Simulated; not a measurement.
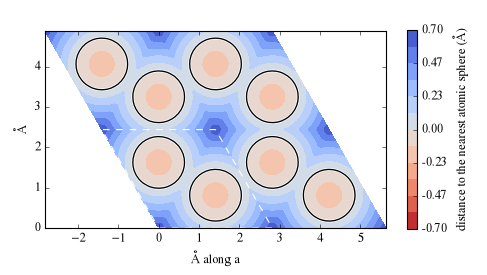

Map of the distance to the nearest atomic sphere in Be$_{3}$N$_{2}$ in space group P-3m1, computed on the section z = 0.500 (parallel to a and b; the dashed line is one cell). The black line marks the spheres' surfaces; positive values are empty space; unlabelled circles belong to atoms above or below the section.

Atoms are hard spheres with Shannon crystal radii (six-coordinate where tabulated): Be 0.59 Å, N 1.32 Å.

Origin of the cell: the input geometry of an electronic-structure calculation (not necessarily at equilibrium).

```
CELL_PARAMETERS angstrom
2.81778 0.00000 0.00000
-1.40889 2.44027 0.00000
0.00000 0.00000 4.66702
ATOMIC_POSITIONS crystal
Be 0.00000 0.00000 0.00000
Be 0.66667 0.33333 0.64963
Be 0.33333 0.66667 0.35037
N 0.33333 0.66667 0.74706
N 0.66667 0.33333 0.25294
```

Where is the largest hole in this section, and how large is it?

Answer. At 0.000, 0.000, 0.500 (fractional), where the distance reaches 0.67 Å; it is enclosed by 6 N in an octahedral arrangement. It is the largest hole of the crystal.

How much of the crystal lies outside the spheres?

Answer. About 33 % of the cell's volume, and 63 % of this section's area.

What can pass through?

Answer. The largest sphere that fits anywhere has a diameter of 1.35 Å; the largest that can travel through the crystal, about 0.5 Å.

Timing: the PBE+D3(BJ) single point behind this (5 atoms in its input) took 1.1 s of wall time on one thread (processor not recorded). Launch command: `dft run input.yaml --threads 1 --pin off --max-ram 1228MiB --backend cpu --events-out ev --progress --plain --runs-dir out`. The program was a development build.
